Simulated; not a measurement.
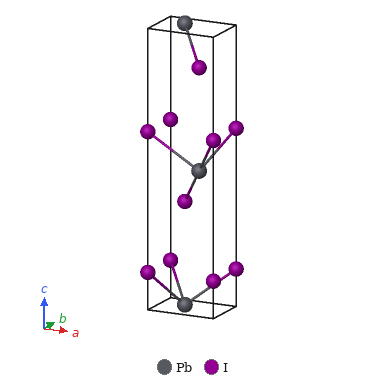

System: PbI₂, space group P6_3mc (No. 186). The picture shows the cell.

Input of the run:
```
crystal:
  lattice:
    - [4.5614484119, 0.0, 0.0]
    - [-2.280724206, 3.9503302027, 0.0]
    - [0.0, 0.0, 14.1296794374]
  atoms:
    - { symbol: Pb, position: [0.3333333333, 0.6666666667, 2.29618e-05] }
    - { symbol: Pb, position: [0.6666666667, 0.3333333333, 0.5000229618] }
    - { symbol: I, position: [0.3333333333, 0.6666666667, 0.3668611698] }
    - { symbol: I, position: [0.6666666667, 0.3333333333, 0.8668611698] }
    - { symbol: I, position: [0.0, 0.0, 0.6331158684] }
    - { symbol: I, position: [0.0, 0.0, 0.1331158684] }
kpoints:
  mp_grid: { grid: [6, 6, 2] }
hamiltonian:
  xc: pbe
scf:
  occupations: { method: fixed }
dielectric: {}
```

Launched with:
```bash
dft run input.yaml --threads 2 --pin off --max-ram 20275MiB --backend cpu --events-out ev --progress --plain --runs-dir out
```

How it was computed, with an electronic-structure code: Born effective charges by linear response at the zone centre, in units of the proton charge, Cartesian axes of the given cell; DFT, PBE, plane waves, PAW. Level: PBE, no spin polarisation.

periodic directions 3; potentials PAW; wave cutoff 420 eV; k mesh 6×6×2.

What does the calculation give for the mean Born effective charge of each atom? The cases: Pb 1; Pb 2; I 1; I 2; I 3; I 4.

Pb 1 and Pb 2 share the largest size, 3.28 e, and the charges add up to 0.00 e. Pb 1 and Pb 2 are equally anisotropic; for Pb 1: its diagonal components run from 1.85 to 3.99 e.

```csv
atom,mean Born effective charge (e),Born charge xx (e),Born charge zz (e)
Pb 1,3.28,3.991,1.850
Pb 2,3.28,3.991,1.850
I 1,-1.63,-1.982,-0.913
I 2,-1.63,-1.982,-0.913
I 3,-1.65,-2.009,-0.937
I 4,-1.65,-2.009,-0.937
```

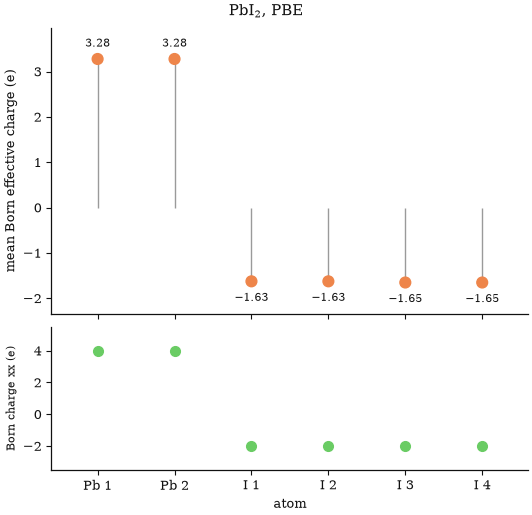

Timing: the run behind this (6 atoms in its input) took 2.6 min on 2 threads of AMD EPYC 7R13 (Zen 3), with a peak memory of 2.3 GiB. The host was shared, and the program was a development build.
